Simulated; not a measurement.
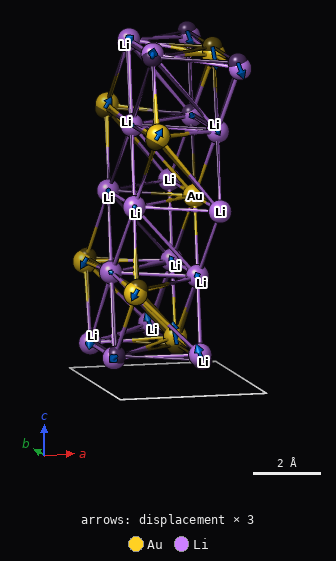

This is a relaxation of a slab of composition Li3Au (cut from the I4/mmm phase). The starting structure is drawn faded, the final one solid; blue arrows show the displacements, magnified 3 times.

Style: ball-and-stick. Shown: the cell of the calculation, outlined in the plane, without the vacuum, slightly off an axis.

The slab is the (1 1 2) face of Li3Au.

All numbers below come from an electronic-structure code, DFT PBE, scalar-relativistic, plane waves, PAW. Set-up: plane-wave cutoff 420 eV; k-point mesh 8 × 6 × 1; occupations gaussian; smearing width 0.1 eV; no spin polarisation; dipole correction; atoms relaxed in a fixed cell; force threshold 0.02 eV/Å; at most 60 steps.

### What happened in the run?

The largest moves relative to the layer's centre, 0.26 Å, are those of Au atoms. By element the largest moves are Au 0.26 Å, Li 0.19 Å. The cell stays as it was. Some distances before and after: Au–Li 3.023 → 2.807 Å, Li–Li 3.023 → 2.814 Å, Li–Li 3.023 → 3.233 Å, Au–Li 3.023 → 2.863 Å. After 4 geometry steps the energy has fallen by 0.241 eV per cell of the calculation. The largest force component goes from 0.49 to 0.012 eV/Å.

The PBE relaxation behind this (20 atoms in its input) took 2.7 min on 4 threads of Intel Xeon Platinum 8488C (Sapphire Rapids), with a peak memory of 2 GiB. Launch command: `dft run input.yaml --threads 4 --pin off --max-ram 10240MiB --backend cpu --events-out ev --progress --plain --runs-dir out`. The host was shared, and the program was a development build.
